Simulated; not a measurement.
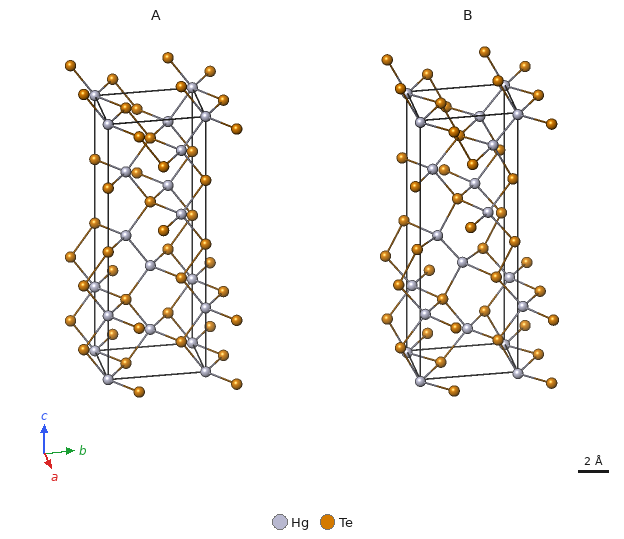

Two geometries of an interface cell of composition HgTe, drawn at one scale. One is the start of a relaxation, the other its converged end. The picture is a ball-and-stick view of the cell of the calculation, seen from a free direction.

Theory: DFT PBE, scalar-relativistic, plane waves, PAW. Set-up: plane-wave cutoff 420 eV; k-point mesh 8 × 6 × 2; occupations gaussian; smearing width 0.1 eV; no spin polarisation; cell relaxed at fixed a, b, alpha, beta, gamma; force threshold 0.02 eV/Å; at most 45 steps.

Question: Which of the two is the end point?

Answer: Structure B is the relaxed one. Case: antiphase boundary on (1 1 0), species swapped. The largest moves relative to the cell, 0.36 Å, are those of Hg atoms. By element the largest moves are Hg 0.36 Å, Te 0.33 Å. The volume changes by +1.5 %, with a unchanged at 4.704 Å, b unchanged at 6.653 Å, c 18.817 → 19.102 Å (+1.5 %). Near-neighbour distances that change, for instance: Hg–Hg 2.881 → 2.709 Å, Hg–Te 2.881 → 2.998 Å, Te–Te 2.881 → 2.806 Å, Hg–Te 2.881 → 2.947 Å. Among the angles between lasting bonds that change: Hg–Te–Hg 109.5° → 116.3°, Te–Te–Hg 109.5° → 102.7°, Hg–Hg–Te 109.5° → 115.9°. The energy falls by 0.424 eV per cell of the calculation in 4 accepted moves (5 points after the start). Largest force component: 0.54 eV/Å at the start, 0.0097 eV/Å at the end. Pressure: 0.94 GPa at the start and 0.34 GPa at the end. At 1 point the geometry stayed and the basis and grid were re-selected for the new cell (energy shift of 1.7 meV per cell of the calculation at most each time). The run took 12 min on 2 threads of AMD EPYC 7R43 64-Core Processor (Zen 3), with other jobs on the host, peak memory 3 GiB.
